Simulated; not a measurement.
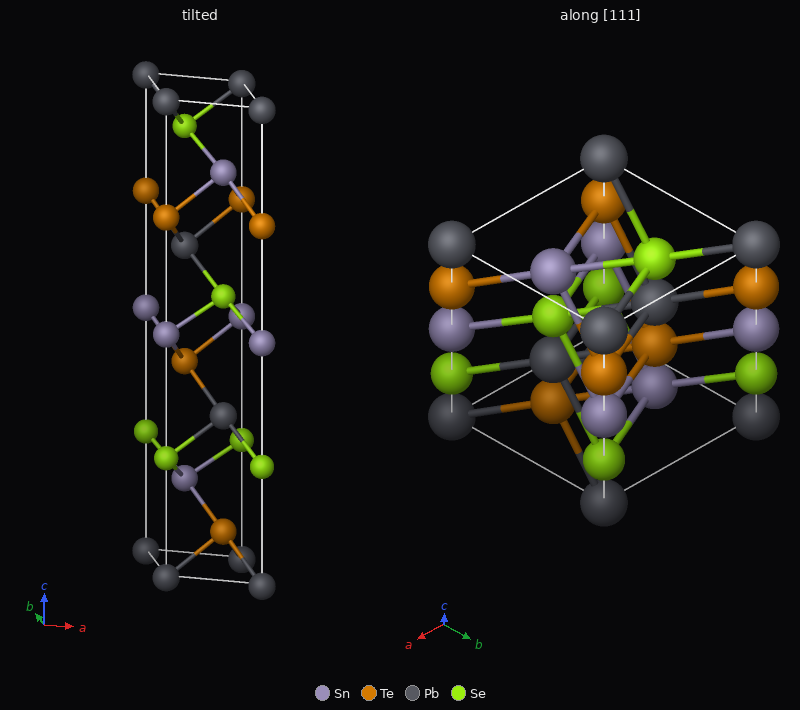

Drawn in the ball-and-stick manner and seen slightly off an axis and along [111]. One conventional unit cell is framed, with atoms on its boundary repeated.

What does the picture show?

- The solid is SnTePbSe.
- The atoms follow space group R3m (No. 160); the Bravais lattice is rhombohedral (trigonal R).
- The cell has 12 atoms, namely 3 Sn, 3 Te, 3 Pb, 3 Se.
- The Sn atoms are each bonded to three Te and three Se in an octahedral arrangement. The Te atoms are each bonded to three Sn and three Pb in an octahedral arrangement. Each Pb atom is coordinated by three Se and three Te in an octahedral arrangement. The Se atoms are each bonded to three Sn and three Pb in an octahedral arrangement.
- The bonds build a three-dimensional framework.

The structure comes from a structure listed in the Materials Project. Earlier steps of the study, as a rule a relaxation of our own, may have changed the cell and positions, so they can lie some per cent off the listed ones. A calculation with the program used it as input.

The HSE06 single point behind this (4 atoms in its input) took 79 s (wall time) on 4 threads of Arm Neoverse N1, with a peak memory of 2.7 GiB. The command was `dft run input.yaml --threads 4 --pin off --max-ram 4608MiB --backend cpu --events-out ev --progress --plain --runs-dir out`. The host was shared, and the program was a development build.
